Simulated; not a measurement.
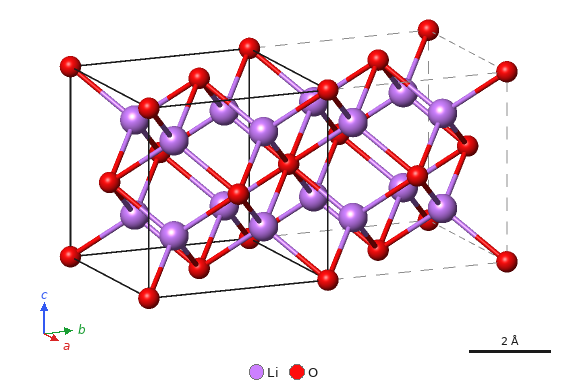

Ball-and-stick drawing of the structure, looking slightly off an axis. Shown are 1×2×1 repeats of the conventional unit cell, one of them outlined in solid lines. Cell: a = 4.847 Å, b = 4.847 Å, c = 4.847 Å, α = 90.00°, β = 90.00°, γ = 90.00°.

Describe the crystal.

The stoichiometry is Li₂O. Its lattice is face-centred cubic, its space group Fm-3m (No. 225). Prototype: antifluorite. One cell contains 8 Li, 4 O, 12 atoms in all. Li sits among four O in a tetrahedral arrangement at about 2.1 Å. O sits among eight Li in a cubic arrangement at about 2.1 Å. The bonds build a three-dimensional framework.

The initial geometry was a structure listed in the Materials Project. Earlier steps of the study may have refined or changed the cell and positions. It was run through an electronic-structure code as a DFT input.

At this level of theory the cell isn't at rest (stretched, at -14 GPa), so its distances can differ from those at equilibrium, the more so the softer the solid.

Time and hardware: the LDA single point behind this (3 atoms in its input) took 1.5 s on one thread (processor not recorded). Command: `dft run input.yaml --threads 1 --pin off --max-ram 1331MiB --backend cpu --events-out ev --progress --plain --runs-dir out`. The program was a development build.
